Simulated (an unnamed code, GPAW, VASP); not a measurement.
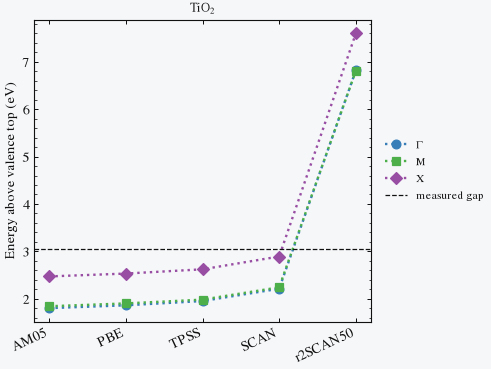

Lowest conduction level at each named k point, counted from the valence-band top at Γ, by several methods on one cell of rutile TiO$_{2}$, space group P4_2/mnm (No. 136), 6 atoms in the cell; a = 4.600 Å, c = 2.959 Å (tetragonal axes). All runs are without spin-orbit coupling and carry no moments. The cell is at 4 GPa in PBE. The dashed line is the measured gap, 3.05 eV (arXiv:2112.05953).

| method | program | Γ (eV) | M (eV) | X (eV) |
| --- | --- | --- | --- | --- |
| AM05 | VASP | 1.80 | 1.84 | 2.47 |
| PBE | unnamed code | 1.86 | 1.90 | 2.53 |
| TPSS | VASP | 1.95 | 1.98 | 2.62 |
| SCAN | VASP | 2.21 | 2.24 | 2.89 |
| r2SCAN50 | unnamed code | 6.82 | 6.81 | 7.60 |

### One method is left out: B3LYP. Predict its row. It was run as: B3LYP, unnamed-code PAW, 4×4×5 k mesh, 420 eV cutoff, Fermi-Dirac smearing of 0.05 eV (unnamed code).

Exact exchange opens the gap over the semilocal values shown, the highest of which is 2.21 eV (SCAN) at Γ. B3LYP gives 3.64 eV at Γ, 3.67 eV at M and 4.36 eV at X, which is +1.78 eV from PBE at Γ.

### How far does each method lie from the measured gap?

The misses are −1.25 eV for AM05, −1.19 eV for PBE, −1.10 eV for TPSS, −0.84 eV for SCAN, +0.59 eV for B3LYP and +3.77 eV for r2SCAN50. B3LYP is closest on these settings. The measured value also holds zero-point and thermal shifts, which these runs lack.

### Does B3LYP shift these levels rigidly from PBE?

The shifts are +1.78 eV at Γ, +1.77 eV at M and +1.83 eV at X: a spread of 0.06 eV on a mean of 1.79 eV, so one shift describes them well.

Settings. AM05: VASP PAW PBE potentials, release 64 (Ti_sv, O), 6×6×9 k mesh, 520 eV cutoff, Fermi-Dirac smearing of 0.05 eV (VASP 6.6.1). PBE: unnamed-code PAW, 10×10×16 k mesh, 420 eV cutoff, Fermi-Dirac smearing of 0.05 eV (unnamed code). TPSS: VASP PAW PBE potentials, release 64 (Ti_sv, O), 6×6×9 k mesh, 520 eV cutoff, Fermi-Dirac smearing of 0.05 eV (VASP). SCAN: VASP PAW PBE potentials, release 64 (Ti_sv, O), 6×6×9 k mesh, 520 eV cutoff, Fermi-Dirac smearing of 0.05 eV (VASP 6.6.1). r2SCAN50: unnamed-code PAW, 4×4×5 k mesh, 500 eV cutoff, Fermi-Dirac smearing of 0.05 eV (unnamed code).

These are six of the 30 methods that were run on this cell. Runs that lie over 0.07 eV from the median of the programs for their method weren't drawn. The runs come from different programs and meshes, which adds differences of its own. The cell is a database's computed one. AM05, TPSS, SCAN, B3LYP and r2SCAN50: the PAW data sets were made with another functional. LDA, GGA and most meta-GGA functionals understate gaps. B3LYP and r2SCAN50: the k mesh is coarse, so the values aren't converged, least of all with exact exchange.

Wall times with 6 atoms in the input, where recorded: PBE single point in the unnamed code, 15 s on 2 threads; B3LYP single point in the unnamed code, 25 s on 2 threads; r2SCAN50 single point in the unnamed code, 43 s on 2 threads. They ran on various AMD EPYC, Arm Neoverse and Intel Xeon processors. Each time covers all that its run computed. The hosts were shared, so the times are rough. The unnamed code was a development build.
